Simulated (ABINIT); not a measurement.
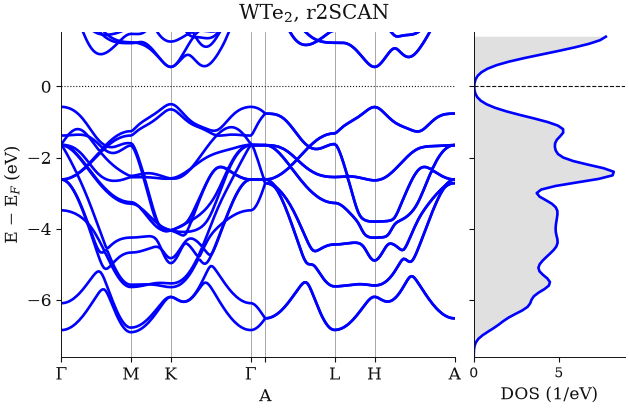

Band structure and density of states. Energies are counted from the Fermi level. The path runs straight from each named point to the next. The DOS curve is built from the levels of the k mesh with Gaussians 0.55 eV wide, which also blur the band edges; ripples of that width can come from the mesh.

**What lattice type does the k path imply?**

A hexagonal (primitive) lattice: the path Γ–M–K–Γ–A–L–H–A runs through the special points of its Brillouin zone.

System: WTe₂, space group P6_3/mmc, 6 atoms in the cell.

```
W Te
1.0
     3.56155    0.00000    0.00000
    -1.78077    3.08439    0.00000
     0.00000    0.00000   14.84723
W Te
2 4
Cartesian
  1.7808 1.0281 11.1354
  0.0000 2.0563 3.7118
  0.0000 2.0563 9.3417
  1.7808 1.0281 5.5056
  1.7808 1.0281 1.9180
  0.0000 2.0563 12.9292
```

ABINIT; r2SCAN, JTH PAW PBE v2.0, no spin polarisation, no spin-orbit coupling, 9×9×2 k mesh, 517 eV cutoff.

**What does the band structure say about the gap?**

The bands leave a gap. The gap along this path is 1.05 eV and direct: both edges lie at K. At Γ the top valence band lies only 0.08 eV lower.

**What are the direct gaps at H, L and K?**

The direct gaps are 1.13 eV at H, 2.55 eV at L and 1.05 eV at K.

The PAW data sets were made with another functional. Spin-orbit coupling is left out, which matters for W and Te. LDA, GGA and most meta-GGA functionals understate gaps. The usual form of WTe2 is orthorhombic (Td).

The r2SCAN band structure behind this (6 atoms in its input) needed 12 min on 4 MPI ranks of Arm Neoverse V2. The command was `mpirun --bind-to none -np 4 abinit run.abi > log 2>&1`. The host was shared with other jobs.
